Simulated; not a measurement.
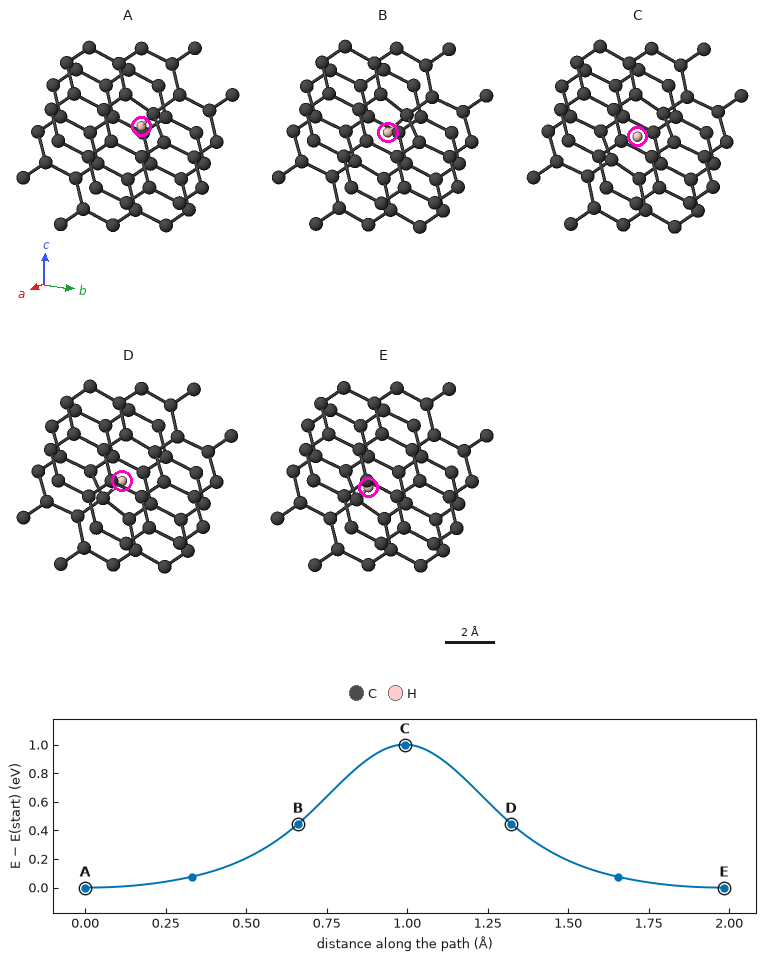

NEB run on a defect cell of composition HC$_{32}$ (33 atoms in the cell). Images are numbered from 0 (start) to 6 (end). Frames A to E are images 0, 2, 3, 4, 6. Style: ball-and-stick. Shown: the atoms within 5.0 Å of the middle of the path, slightly off an axis. The moving atom is ringed, with any periodic copies. Bonds to atoms that aren't drawn are left out.

These are results of DFT PBE+D3(BJ), scalar-relativistic, plane waves, PAW, not measurements. Run with plane-wave cutoff 420 eV; k-point mesh 2 × 2 × 2; Gaussian smearing 0.02 eV; spin collinear; 5 movable images; climbing image.

Question: Read off the barrier and say what moves.

Answer: The barrier is about 1.00 eV in both directions, with image 3 at the top; the ends have the same energy. The H atom travels furthest, 1.52 Å from end to end, along [1 −1 −1], on a path that bends up to 0.10 Å away from the straight line. At the highest image its nearest neighbour (C) is 1.58 Å away, against 1.12 Å at the start, and the surrounding atoms stand up to 0.17 Å off the mean of their end positions. Breaking: C–H (1.12 → 2.44 Å). Forming: C–H (2.44 → 1.12 Å). The band converged in 6 iterations, with a climbing image at the top.

Limits of the set-up: the k-point mesh may be coarse for a cell with partly filled bands; the periodic images lie only 6.6 Å apart, so the values are limited by the cell's size.

Cost: 4.8 min on 4 threads of Intel(R) Xeon(R) CPU @ 2.60GHz (Ice Lake), on a shared host, peak memory 1.6 GiB.
